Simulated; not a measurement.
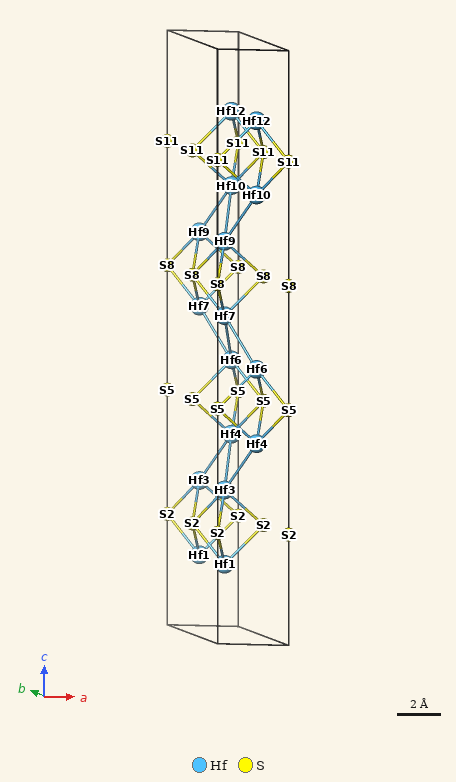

Figure 1. The input geometry (ball-and-stick view of the 1 × 2 repeat of the cell, with the vacuum cut short, seen slightly off an axis; atoms are numbered from 1 in the order of the input).

**Single-point calculation of Hf2S (part 1 of 2)**

The run: single-point calculation of Hf2S (slab, 12 atoms in the cell). Method and program: DFT PBE, scalar-relativistic, plane waves, PAW, no spin polarisation.

The structure derives from a Materials Project entry. It belongs to a series of runs on one base structure; here: (0 0 1) slab cut from the bulk. Figures and captions count atoms from 1; the log counts them from 0 in places.

## What the program printed
```
Engine: dft, x86_64-unknown-linux-gnu
Pseudopotentials: kind: paw
Pseudopotential: Hf, paw, valence charge 26, recommended cutoff 420 eV (normal), Hf.paw
Pseudopotential: S, paw, valence charge 6, recommended cutoff 420 eV (normal), S.paw
Functional definition: PBE
  parameter kappa = 0.804
  parameter beta = 0.06672455060314922
  exchange = pbe_x(kappa = kappa, mu = beta*pi^2/3)
  correlation = pbe_c(beta = beta)
Crystal: 12 atoms, lattice volume = 360.238 Å³
Basis set: ecut = 420 eV, 7069 PW (Γ), exchange–correlation on 48×48×486 points (8 copies of the dense FFT grid, shifted against one another)
Bands: 140, of which v1, the nominal top of the filled ones, is band 116 counted from 1 (115 counted from 0)
Symmetry: 6 space group operations
k-points: 19 of 144 (time reversal used)
Non-local potential: Hf, projectors of the file, l = 0: 3, l = 1: 2, l = 2: 2, l = 3: 3
Non-local potential: S, projectors of the file, l = 0: 2, l = 1: 2, l = 2: 2
PAW form: soft (Blöchl's): semilocal exchange-correlation on the pseudo side does not see the compensation charge
PAW one-centre angular grid: Hf, 590 points (default); XC on 64 Gauss nodes
PAW one-centre angular grid: S, 110 points (default); XC on 64 Gauss nodes
Initial density: superposition of atomic densities (neutral atoms: chi_scale 0, normalization atom), corrected by the library's trained network
Initial wavefunctions: pseudopotential atomic-orbital guess
Functional: x = pbe(κ = 0.804, μ = 0.2195149727645171), c = pbe(β = 0.06672455060314922)
SCF iter   1: F=—  HF=-129388.670019 eV  |F-HF|=—  |Δ(HF+E_count)|=         —  Δρ=6.69e-3  dr2=7.47e0  ethr=1.77e-3  p=0.000 e·Å  D=7.49e-13 V/Å  ΔV_dip=-0.00 eV  dr2_dipole=3.47e-5  V_vac-E_F(+/−)=4.69/4.69 eV  ⟨swp⟩=7.1  Hψ=9470  notcnv=0  defer=30
efield: sawtooth ramp at fractional position 0.9800 (placed from the atoms, in the widest stretch of the axis that holds none; the zero of the levels goes with the place), width 0.0400; the density the first Hamiltonian is built on has a dipole p = 0.000 e·Å; the dipole correction subtracts the counter field D = 7.49e-13 V/Å, which shifts the + side's vacuum level by -0.00 eV against the − side's; the planar-averaged density in the ramp window peaks in size at 3.0e-5 e/Å³
preconditioner: auto → LDOS  [metal: Δε(μ)=0.003 eV  Ē_g=16.990 eV  σ=0.100 eV  W_gap=0.02  n_scr=118 (ndim 8)  ℏωp=28.8 eV  f_vac=0.320  D(μ)=9.98/eV (n_scr^D=66)  β→1.0]
SCF iter   2: F=—  HF=-129388.562587 eV  |F-HF|=—  |Δ(HF+E_count)|=   1.07e-1  Δρ=2.86e-3  dr2=3.47e-1  ethr=1.77e-3  p=-0.000 e·Å  D=-6.88e-6 V/Å  ΔV_dip=0.00 eV  dr2_dipole=3.38e-6  V_vac-E_F(+/−)=4.47/4.47 eV  ⟨swp⟩=2.0  Hψ=3198  notcnv=0  defer=286
SCF iter   3: F=—  HF=-129388.552267 eV  |F-HF|=—  |Δ(HF+E_count)|=   1.03e-2  Δρ=1.40e-3  dr2=3.32e-2  ethr=1.50e-4  p=-0.000 e·Å  D=-6.63e-6 V/Å  ΔV_dip=0.00 eV  dr2_dipole=1.60e-6  V_vac-E_F(+/−)=4.45/4.45 eV  ⟨swp⟩=2.0  Hψ=4289  notcnv=0  defer=286
SCF iter   4: F=—  HF=-129388.549434 eV  |F-HF|=—  |Δ(HF+E_count)|=   2.83e-3  Δρ=4.01e-4  dr2=2.25e-3  ethr=1.43e-5  p=-0.000 e·Å  D=-4.28e-6 V/Å  ΔV_dip=0.00 eV  dr2_dipole=1.51e-7  V_vac-E_F(+/−)=4.41/4.41 eV  ⟨swp⟩=2.1  Hψ=4130  notcnv=0  defer=286
SCF iter   5: F=—  HF=-129388.549692 eV  |F-HF|=—  |Δ(HF+E_count)|=   2.58e-4  Δρ=2.32e-4  dr2=7.42e-4  ethr=9.71e-7  p=-0.000 e·Å  D=-2.51e-6 V/Å  ΔV_dip=0.00 eV  dr2_dipole=1.45e-9  V_vac-E_F(+/−)=4.37/4.37 eV  ⟨swp⟩=2.6  Hψ=4392  notcnv=0  defer=286
SCF iter   6: F=—  HF=-129388.549556 eV  |F-HF|=—  |Δ(HF+E_count)|=   1.37e-4  Δρ=7.18e-5  dr2=8.52e-5  ethr=3.20e-7  p=-0.000 e·Å  D=-1.81e-6 V/Å  ΔV_dip=0.00 eV  dr2_dipole=3.27e-8  V_vac-E_F(+/−)=4.35/4.35 eV  ⟨swp⟩=2.0  Hψ=4350  notcnv=0  defer=286
SCF iter   7: F=—  HF=-129388.549543 eV  |F-HF|=—  |Δ(HF+E_count)|=   1.30e-5  Δρ=4.13e-5  dr2=2.63e-5  ethr=3.67e-8  p=-0.000 e·Å  D=-1.16e-6 V/Å  ΔV_dip=0.00 eV  dr2_dipole=2.23e-9  V_vac-E_F(+/−)=4.34/4.34 eV  ⟨swp⟩=2.1  Hψ=4198  notcnv=0  defer=283
SCF iter   8: F=—  HF=-129388.549543 eV  |F-HF|=—  |Δ(HF+E_count)|=   2.43e-7  Δρ=1.93e-5  dr2=8.36e-6  ethr=1.14e-8  p=-0.000 e·Å  D=-5.50e-7 V/Å  ΔV_dip=0.00 eV  dr2_dipole=8.96e-9  V_vac-E_F(+/−)=4.33/4.33 eV  ⟨swp⟩=2.2  Hψ=3920  notcnv=0  defer=283
SCF iter   9: F=—  HF=-129388.549544 eV  |F-HF|=—  |Δ(HF+E_count)|=   8.83e-7  Δρ=7.71e-6  dr2=4.33e-7  ethr=3.60e-9  p=-0.000 e·Å  D=-2.05e-7 V/Å  ΔV_dip=0.00 eV  dr2_dipole=2.59e-9  V_vac-E_F(+/−)=4.33/4.33 eV  ⟨swp⟩=2.0  Hψ=2513  notcnv=0  defer=283
SCF iter  10: F=—  HF=-129388.549544 eV  |F-HF|=—  |Δ(HF+E_count)|=   2.02e-7  Δρ=3.51e-6  dr2=2.25e-7  ethr=4.31e-11  p=-0.000 e·Å  D=-9.74e-8 V/Å  ΔV_dip=0.00 eV  dr2_dipole=3.74e-9  V_vac-E_F(+/−)=4.33/4.33 eV  ⟨swp⟩=19.0  Hψ=25838  notcnv=0
SCF iter  11: F=-129388.549544 eV  HF=-129388.549544 eV  |F-HF|=2.46e-9  |Δ(HF+E_count)|=   1.63e-8  Δρ=1.90e-6  dr2=2.37e-8  ethr=4.31e-11  p=-0.000 e·Å  D=-6.05e-8 V/Å  ΔV_dip=0.00 eV  dr2_dipole=7.87e-14  V_vac-E_F(+/−)=4.33/4.33 eV  ⟨swp⟩=8.5  Hψ=20057  notcnv=0
SCF 1 converged in 11 iterations: F = -129388.549544 eV  dr2 = 2.37e-8
  greatest PAW one-centre occupation: 0.998 electrons in one spin orbital (limit 2), on the Hf atom at site 9 (counted from 0), in its partial waves of l = 0
```

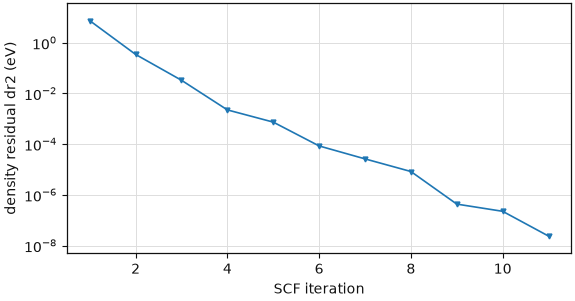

Figure 2. Convergence of the self-consistent field: density residual dr2 against the SCF iteration. The residual falls at every step.

```
WARN: The output density's exchange-correlation potential varies sharply where the density is thin. Do not read a vacuum level from v_tot or v_xc, or from such a field of the output density. On a cell that repeats whose density bears no net charge and no dipole along the vacuum's axis use v_es (v_loc + v_h of the components); under efield.dipole_correction with no amplitude use v_es + v_field, which holds any external_charges[].barrier, or the levels of the report's work_function block, which leave it out; under a non-zero efield.amplitude the vacuum is tilted and has no level; on a cell that repeats and bears such a dipole with no correction it is tilted too, and efield.dipole_correction with no amplitude gives each side of its ramp a level where efield: is served; in a cell that repeats whose density bears a net charge (total_charge, or a fill off its count) it is curved and has none; of a slab under crystal.periodic whose density bears no net charge use v_es, which has a level on each side, short of where the two are joined; of another it falls or rises all the way out and has none; of a slab beside external_charges read slab_vacuum_level instead, which it has where they leave it neutral. The grid or the basis barely resolves most such structure, and the values can differ between equally converged runs; as a rule a tighter scf.convergence.dr2_threshold does not remove it. Where the density itself ripples (under the LDA too) a higher basis.ecutwfc lessens it. The files hold the spikes' plane waves up to the density's cutoff. Files: v_tot_of_output_density and the like, and their columns of v_z.tsv (output.write_potential); v_xc_of_output_density and the like, and their columns of v_comp_z.tsv (output.write_potential_components). Measured: with its Gaussian average of σ = 0.25 Å subtracted twice, the exchange-correlation potential is over 0.1 eV at 1177 of the grid points where the equally averaged density (valence and model cores) is under 1e-3 e/Å³, and 1.10 eV at the most among them, at an averaged density of 1.8e-7 e/Å³. The input density's (outcome.potential() and, of a run that writes arrays, v_tot and v_xc) is over 0.1 eV, so measured, at 2 points of its own thin density, 0.148 eV at the most. See output.write_potential in the manual, Limitations
SCF converged after 11 iterations
Free energy (F): -129388.549544 eV
Harris-Foulkes:  -129388.549544 eV  (|F-HF|=2.46e-9)
Internal energy: -129388.493054 eV  (E = F + TS)
E sigma→0 (E₀):  -129388.521299 eV
Entropy (-TS):   -0.056489 eV (-4.707 meV/atom)
Fermi energy:    10.419996 eV
Dipole field:    D = 0.000000 V/Å  (p = 0.000000 e·Å, saw-weighted, corrected)
Work function:   Φ+ = 4.3263 eV   Φ− = 4.3263 eV
Levels:          The Fermi level and band energies are counted from a zero that moves with the ramp; work functions are not
--- Per-component energies (eV) ---
  E_band       = -1734.680806
  E_kinetic    = 3810.983891
  E_local      = -403829.883002  (includes V_loc(G=0)·N_el)
  E_nonlocal   = -9845.171176
  E_hartree    = 199615.792008
  E_xc         = -2787.246257
  E_vxc        = -2477.867297  (∫ρ·V_xc dr)
  E_paw        = -57816.156234  (= ΣΔE_a)
  E_vpaw       = 11375.733765  (= ΣTr[D̂ρ^β])
  E_aug_tail   = -0.000004  (compensation charges beyond the density's cutoff)
  E_efield     = 0.000000  (sawtooth field / dipole correction)
  E_vefield    = 0.000000  (∫n·V_field dr)
  E_ewald      = 141463.187718
  E_smearing   = -0.056489  (= −TS)
  E_closure    = -0.000000  (closes the sum)
  Σ components = -129388.549544   (vs F -129388.549544, Δ=0.00e0)
--- Forces (eV/Å), atoms counted from 1 ---
  atom   1  Hf    -0.00000000     0.00000000     0.31925370
  atom   2  S     -0.00000000     0.00000000    -0.14897668
  atom   3  Hf     0.00000000     0.00000000    -0.23199369
  atom   4  Hf    -0.00000000    -0.00000000     0.05213063
  atom   5  S      0.00000000    -0.00000000     0.01673894
  atom   6  Hf    -0.00000000     0.00000000     0.00109789
  atom   7  Hf     0.00000000    -0.00000000    -0.00109763
  atom   8  S     -0.00000000     0.00000000    -0.01673874
  atom   9  Hf     0.00000000    -0.00000000    -0.05213100
  atom  10  Hf    -0.00000000     0.00000000     0.23199332
  atom  11  S      0.00000000    -0.00000000     0.14897712
  atom  12  Hf     0.00000000    -0.00000000    -0.31925394
  max |Σ_I F_I| component: 8.85e-8 eV/Å
--- Stress (GPa, compression-positive) ---
       -2.256893       0.000000       0.000000
        0.000000      -2.256893      -0.000000
        0.000000      -0.000000      -0.642562
  P = ⅓ Tr σ = -1.7188 GPa (-17.188 kbar)
--- Band table (eV; the first three rows and the last of 19) ---
  k-point 0: bands = ["-52.2871", "-52.2871", "-51.9134", "-51.8709", "-51.8471", "-51.8470", "-51.7865", "-51.7865", "-21.1518", "-21.1518", "-20.8925", "-20.7972", "-20.7748", "-20.6638", "-20.6638", "-20.6638", "-20.6638", "-20.4533", "-20.4253", "-20.4253", "-20.3563", "-20.3563", "-20.3556", "-20.3556", "-20.3553", "-20.3422", "-20.3316", "-20.3316", "-20.2552", "-20.2552", "-20.2551", "-20.2551", "-4.9786", "-4.9248", "-4.7829", "-4.7812", "-2.3015", "-2.3015", "-2.2776", "-2.2776", "-2.2776", "-2.2776", "-2.2582", "-2.2582", "-2.2582", "-2.2582", "-2.2068", "-2.2068", "-2.1624", "-2.1624", "-1.8797", "-1.8787", "-1.8787", "-1.8701", "-1.8701", "-1.8600", "-1.8461", "-1.8451", "-1.8389", "-1.8389", "-1.8369", "-1.8369", "-1.8154", "-1.8154", "-1.8148", "-1.8148", "-1.8138", "-1.8130", "-1.8035", "-1.8006", "-1.8006", "-1.8005", "-1.8005", "-1.8000", "-1.7975", "-1.7973", "-1.7574", "-1.7574", "-1.7574", "-1.7574", "-1.7574", "-1.7574", "-1.7564", "-1.7563", "-1.7479", "-1.7479", "-1.7427", "-1.7427", "-1.7426", "-1.7426", "-1.7101", "-1.7101", "2.6569", "2.9267", "3.2393", "3.4358", "6.0171", "6.4982", "6.9689", "6.9689", "7.0084", "7.0513", "7.0513", "7.1843", "7.1843", "7.1918", "7.1918", "7.3266", "8.9051", "9.2022", "9.4851", "9.7485", "10.1534", "10.6285", "10.8269", "10.8269", "10.8451", "10.8451", "11.0148", "11.0148", "11.0285", "11.0285", "11.3006", "11.4265", "11.4265", "11.7365", "11.7365", "11.9949", "12.0763", "12.0763", "12.3087", "12.3087", "12.5870", "12.8862", "12.8862", "13.0456", "13.0456", "13.3802", "13.3802", "13.5755"]
```

The PBE single point behind this (12 atoms in its input) took 4.3 min on one thread of AMD EPYC 7R43 (Zen 3), with a peak memory of 1.1 GiB. Launch command: `dft run input.yaml --threads 1 --pin off --max-ram 2560MiB --backend cpu --events-out ev --progress --plain --runs-dir out`. The host was shared, so the time is rough. The program was a development build.
